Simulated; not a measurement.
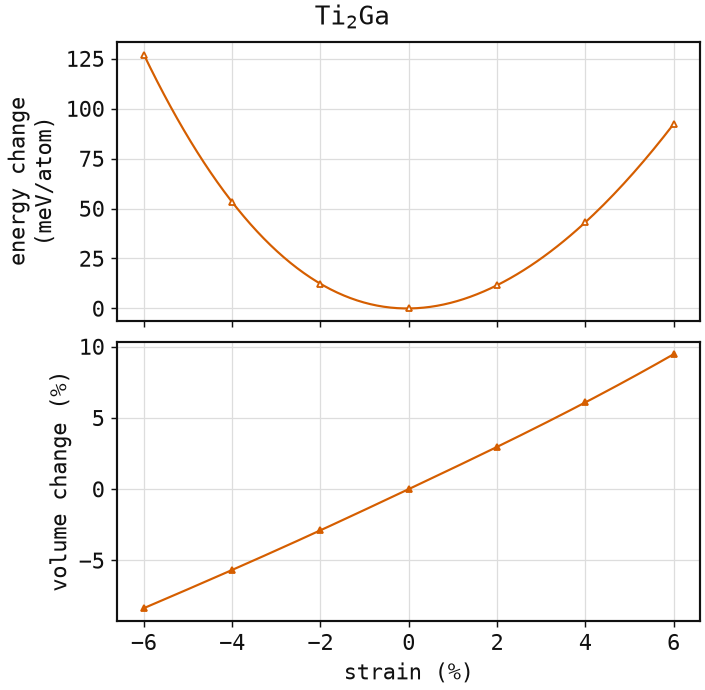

The figure shows the energy change and volume change against strain for Ti₂Ga, space group P6_3/mmc (No. 194).

Cell as given: a = 4.475 Å, b = 4.475 Å, c = 5.386 Å, α = 90.00°, β = 90.00°, γ = 120.00°; 6 atoms.

Method: energy, stress and cell of a relaxed crystal along a series of strains, atoms and what the cell freedom names relaxed within the symmetry; plane waves with PAW datasets, Γ-centred k mesh; energies extrapolated to zero smearing. Level: PBEsol, no spin polarisation.

- wave cutoff: 420 eV
- k mesh: 12×12×8
- occupations: Gaussian
- smearing width: 0.1 eV
- strain kind: biaxial in the ab plane
- cell freedom: length and tilt of c free

Tabulate the plotted points.

| strain (%) | energy change (meV/atom) | volume change (%) |
| --- | --- | --- |
| −6 | 127 | −8.35 |
| −4 | 53 | −5.67 |
| −2 | 12 | −2.89 |
| 0 | 0 | 0.00 |
| 2 | 12 | 2.96 |
| 4 | 43 | 6.08 |
| 6 | 92 | 9.46 |

Wall time of the runs with 6 atoms in the input: PBEsol single point, 14 s on one thread of Intel Xeon Platinum 8488C (Sapphire Rapids); PBEsol cell relaxation (6 runs), 91 s to 2 min each on one thread of Arm Neoverse V1. Each time covers all that its run computed. The hosts were shared, and the program was a development build.
